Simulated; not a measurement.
AlCu$_{3}$: several calculations on one system

### Vibrations

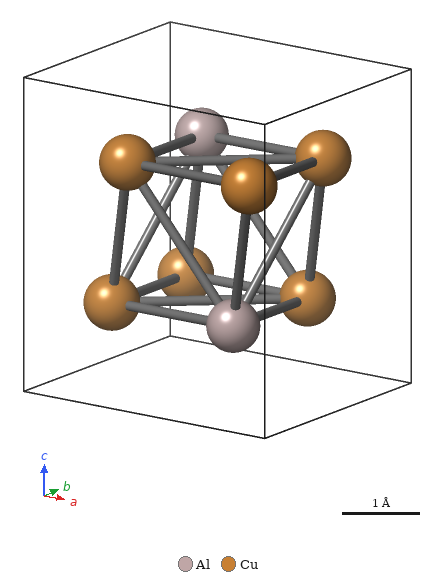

Lattice vibrations of a crystal of AlCu3 at 1.02 times its rest volume, space group P6₃/mmc (No. 194), at the zone centre. Style: ball-and-stick. Shown: the cell of the calculation, slightly off an axis.

Method: DFT LDA, scalar-relativistic, plane waves, PAW. Settings: plane-wave cutoff 420 eV; k-point mesh 12 × 12 × 8; occupations fermi dirac; smearing width 0.15 eV; no spin polarisation.

The frequencies depend somewhat on the k-mesh and the smearing.

Give the spectrum at this point.

Answer. The calculation's cell holds 8 atoms, so there are 21 optical modes, in 14 levels. The optical modes span 3E₂g + A₂g + E₁g + B₁u + 2B₁g + 2E₁u + E₂u + B₂u + A₁g + A₂u. No level is unstable.

```
level  symmetry  frequency (cm⁻¹)         activity
    1       E₂g               118     Raman-active
    2       A₂g               129           silent
    3       E₁g               135     Raman-active
    4       E₂g               141     Raman-active
    5       B₁u               167           silent
    6       B₁g               170           silent
    7       E₁u               181  infrared-active
    8       E₂u               190           silent
    9       B₂u               210           silent
   10       A₁g               226     Raman-active
   11       A₂u               279  infrared-active
   12       E₁u               292  infrared-active
   13       E₂g               305     Raman-active
   14       B₁g               307           silent
```

The crystal is a metal, so free carriers screen the infrared response.

The displacement patterns (one member of each degenerate set), 6 of the levels:

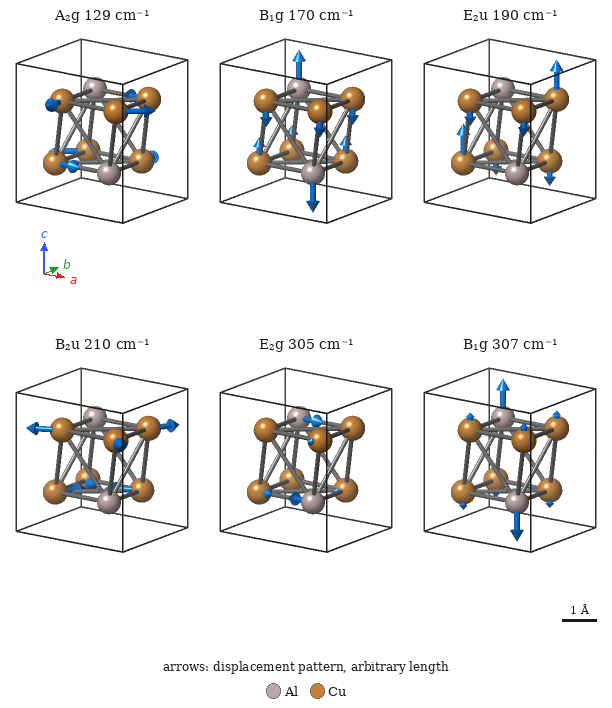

### One mode

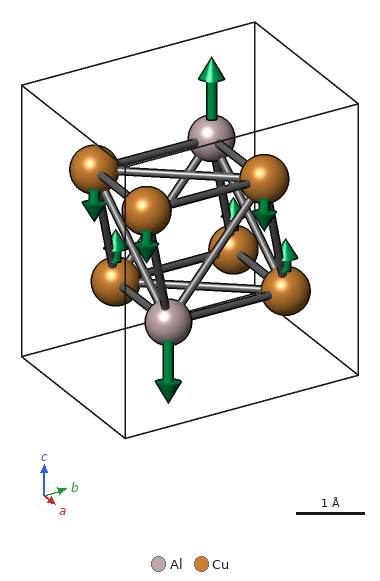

One vibrational mode of a crystal of AlCu$_{3}$ at the zone centre. Displacements are drawn as green arrows; their common scale and sign are arbitrary. Style: ball-and-stick. Shown: the cell of the calculation, slightly off an axis.

Theory: DFT LDA, scalar-relativistic, plane waves, PAW.

Input
```yaml
crystal:
  lattice:
    - [5.0834554864, 0.0, 0.0]
    - [-2.5417277432, 4.4024015902, 0.0]
    - [0.0, 0.0, 4.1276726782]
  atoms:
    - { symbol: Al, position: [0.6666666667, 0.3333333333, 0.25] }
    - { symbol: Al, position: [0.3333333333, 0.6666666667, 0.75] }
    - { symbol: Cu, position: [0.3303281459, 0.165164073, 0.75] }
    - { symbol: Cu, position: [0.834835927, 0.165164073, 0.75] }
    - { symbol: Cu, position: [0.834835927, 0.6696718541, 0.75] }
    - { symbol: Cu, position: [0.6696718541, 0.834835927, 0.25] }
    - { symbol: Cu, position: [0.165164073, 0.834835927, 0.25] }
    - { symbol: Cu, position: [0.165164073, 0.3303281459, 0.25] }
basis:
  ecutwfc: 420
kpoints:
  mp_grid: { grid: [12, 12, 8] }
hamiltonian:
  xc: lda
scf:
  occupations: { method: fermi_dirac, width: 0.15 }
output:
  eigenvalues: true
phonons:
  method: dfpt
  eigenvectors: true
```

Launched with:
```bash
dft run input.yaml --threads 2 --pin off --max-ram 6144MiB --backend cpu --events-out ev --progress --plain --runs-dir out
```

The frequencies depend somewhat on the k-mesh and the smearing.

Q: Describe the mode and give its frequency.

A: This is the B₁g mode at 5.32 THz, optical level 6 of 14, counted from below, silent by symmetry (neither infrared- nor Raman-active). All motion is along c; atoms of one kind move against one another, with no net shift of any sublattice; the kinetic energy is shared as Cu 66 %, Al 34 %.

### One mode

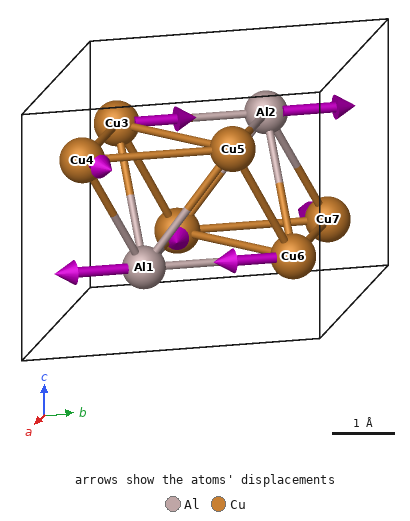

One vibrational mode of solid AlCu$_{3}$ at 0.98 times its rest volume at the zone centre. The purple arrows are the displacements of the atoms (eigenvector over the root of the mass), of arbitrary overall length and sign. The picture is a ball-and-stick view of the cell of the calculation, seen slightly off an axis.

All numbers below come from an electronic-structure code, DFT LDA, scalar-relativistic, plane waves, PAW.

Input
```yaml
crystal:
  lattice:
    - [5.0485720269, 0.0, 0.0]
    - [-2.5242860135, 4.3721916281, 0.0]
    - [0.0, 0.0, 4.1012124124]
  atoms:
    - { symbol: Al, position: [0.6666666667, 0.3333333333, 0.25] }
    - { symbol: Al, position: [0.3333333333, 0.6666666667, 0.75] }
    - { symbol: Cu, position: [0.330496988, 0.165248494, 0.75] }
    - { symbol: Cu, position: [0.834751506, 0.165248494, 0.75] }
    - { symbol: Cu, position: [0.834751506, 0.669503012, 0.75] }
    - { symbol: Cu, position: [0.669503012, 0.834751506, 0.25] }
    - { symbol: Cu, position: [0.165248494, 0.834751506, 0.25] }
    - { symbol: Cu, position: [0.165248494, 0.330496988, 0.25] }
basis:
  ecutwfc: 420
kpoints:
  mp_grid: { grid: [12, 12, 8] }
hamiltonian:
  xc: lda
scf:
  occupations: { method: fermi_dirac, width: 0.15 }
output:
  eigenvalues: true
phonons:
  method: dfpt
  eigenvectors: true
```

Run as
```bash
dft run input.yaml --threads 2 --pin off --max-ram 6144MiB --backend cpu --events-out ev --progress --plain --runs-dir out
```

The frequencies depend somewhat on the k-mesh and the smearing.

Q: What mode is this, and where does it lie in the spectrum?

A: This is the E₂g mode (doubly degenerate; one member of the set is drawn) at 151 cm⁻¹, optical level 4 of 14, counted from below, Raman-active by symmetry. Atoms of one kind move against one another, with no net shift of any sublattice; the kinetic energy is shared as Cu 72 %, Al 28 %.

Of two of the runs behind this (LDA phonon), the shorter took 16 min of wall time and the longer 22 min, on 2 threads of virtual AMD Turin (Zen 5). The hosts were shared with other jobs. The program was a development build.
